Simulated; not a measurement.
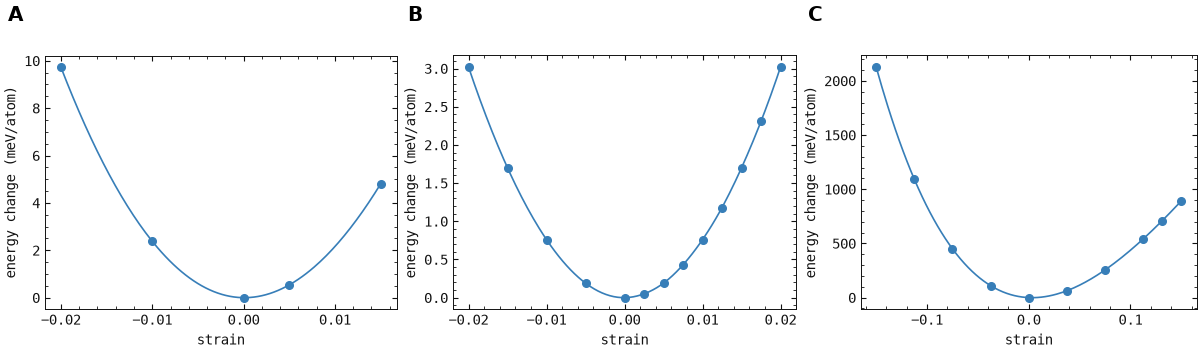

Each panel shows the energy change against strain for one of these solids: BN, P6_3/mmc (No. 194), 9.0 Å³/atom, strain pattern [1, 1, 0, 0, 0, 0]; BP, F-43m (No. 216), 11.7 Å³/atom, strain pattern [0, 0, 0, 0, 1, 0]; Si₂W, I4/mmm (No. 139), 13.7 Å³/atom, strain pattern [0, 0, 1, 0, 0, 0].

Method: homogeneous strain of a crystal along one Voigt pattern with engineering shear, fractional coordinates fixed, by plane-wave density functional theory with PAW datasets, free energies less that of the undisturbed cell, pressure positive in compression; scalar-relativistic. Level: PBE, no spin polarisation.

Question: Match the panels to the solids.

Answer: A is Si₂W (energy change from 0.00 meV/atom to 9.73 meV/atom); B is BP (energy change from 0.00 meV/atom to 3.02 meV/atom); C is BN (energy change from 0 meV/atom to 2128 meV/atom).

For BN, limits of the calculation: reference crystal is not relaxed.

For BP, limits of the calculation: reference crystal is not relaxed.

Time and hardware: 24 of the runs behind this (PBE single point; inputs of 2 to 4 atoms) took 1.2 to 17 s of wall time each (median 3.1 s), on one thread of various AMD EPYC, Arm Neoverse and Intel Xeon processors. The hosts were shared with other jobs. The program was a development build.
